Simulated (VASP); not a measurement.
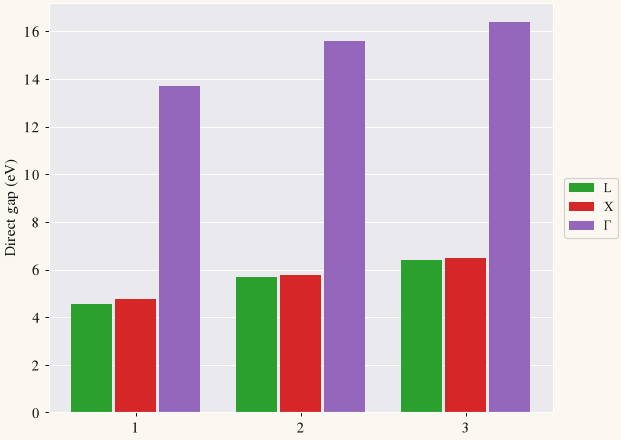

Direct gap at each named k point, by several methods on one cell of rocksalt NaH, space group Fm-3m, 2 atoms in the primitive cell; cubic a = 4.880 Å. All runs are without spin-orbit coupling and carry no moments. The smallest gap is indirect or lies off these points.

Q: Which column is which method? They are PBE, PBE0 and HSE06.

A: 1 is PBE; 2 is HSE06; 3 is PBE0.

```csv
method,program,L (eV),X (eV),Γ (eV)
PBE,VASP,4.55,4.75,13.70
HSE06,VASP,5.70,5.79,15.58
PBE0,VASP,6.41,6.49,16.37
```

Q: Does HSE06 open these direct gaps by one amount over PBE?

A: The shifts are +1.15 eV at L, +1.04 eV at X and +1.88 eV at Γ: a spread of 0.84 eV on a mean of 1.36 eV, so one shift doesn't describe them.

Settings. PBE: VASP PAW PBE potentials, release 64 (Na_pv, H), 8×8×8 k mesh, 900 eV cutoff, Gaussian smearing of 0.02 eV (VASP). HSE06: VASP PAW PBE potentials, release 64 (Na_pv, H), 6×6×6 k mesh, 520 eV cutoff, Gaussian smearing of 0.02 eV (VASP). PBE0: VASP PAW PBE potentials, release 64 (Na_pv, H), 6×6×6 k mesh, 520 eV cutoff, Gaussian smearing of 0.02 eV (VASP).

These are three of the 8 methods that were run on this cell. HSE06 and PBE0: the PAW data sets were made with another functional. LDA, GGA and most meta-GGA functionals understate gaps. Over all k points computed the smallest gap is 3.71 eV in PBE, 4.76 eV in HSE06 and 5.46 eV in PBE0.

Wall-clock times with 2 atoms in the input: PBE single point, 17 s on one MPI rank of Intel Xeon Platinum 8259CL (Skylake/Cascade Lake); PBE0 band structure, 75 s on 4 MPI ranks of Intel Xeon 6975P-C (Granite Rapids); HSE06 band structure, 93 s on 4 MPI ranks of Intel Xeon 6975P-C (Granite Rapids). Launch command of the longest: `mpirun -np 4 vasp_std > vasp.out`. The times give a sense of scale, and aren't a controlled comparison. The hosts were shared with other jobs.
